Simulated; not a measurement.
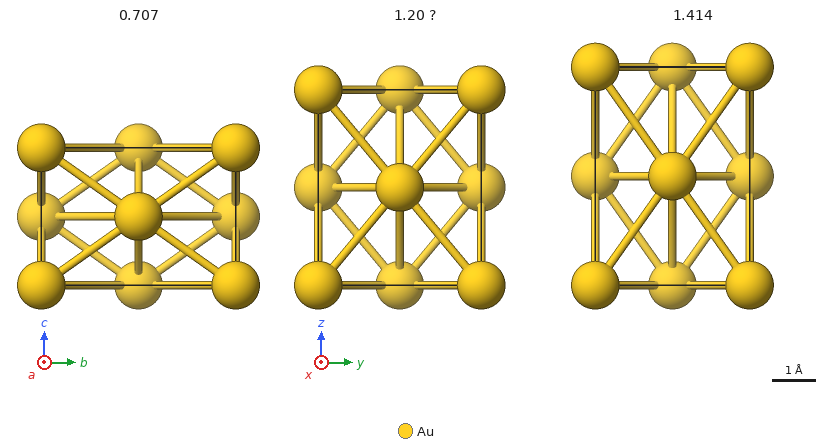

A scan of a crystal of Au (Fm-3m): the ratio of the cell's length along z to its lengths across, counted as 1 for the reference, is changed at fixed volume (a tetragonal or Bain path), with the atoms kept at their fractional coordinates. x, y and z are the Cartesian axes of the input. A ball-and-stick model of the conventional cell (4 times the calculation's cell), seen along the a axis. Lengths and directions refer to the drawn axes.

Method: DFT LDA, scalar-relativistic, plane waves, PAW. Settings: plane-wave cutoff 420 eV; k-point mesh 22 × 22 × 22; occupations gaussian; smearing width 0.15 eV; no spin polarisation. Energies (free energies at the smearing named) are counted from the cell as listed in its source, which wasn't relaxed.

```csv
axial ratio over its reference value,E − E(ref) (meV/atom)
0.707,18
0.780,16
0.850,11
0.920,5
1.000,0
1.100,11
1.200,?
1.300,141
1.414,302
```

One row is withheld. What is its energy?

A straight line between the two neighbours gives 76 meV/atom. A cubic through the four nearest rows (1.000, 1.100, 1.300, 1.414) gives, with Lagrange weights, (−0.1723)(0) + (0.6815)(11) + (0.6257)(141) + (−0.1350)(302) = 55 meV/atom. The calculation gives 54 meV/atom, so the cubic is 1 meV/atom too high and the straight line 22 meV/atom too high, as the curve bends upwards here.

The whole profile:

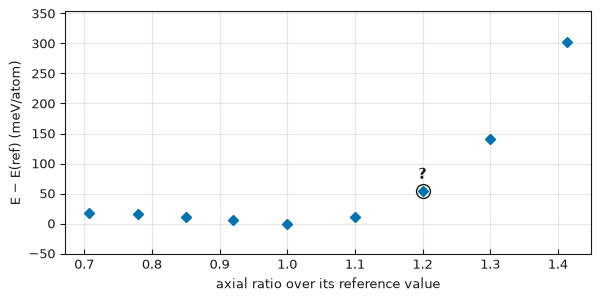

Run times: 9 of the runs behind this (LDA single point) took 2 to 8.6 s of wall time each (median 5.5 s), on one thread (processor not recorded). The program was a development build.
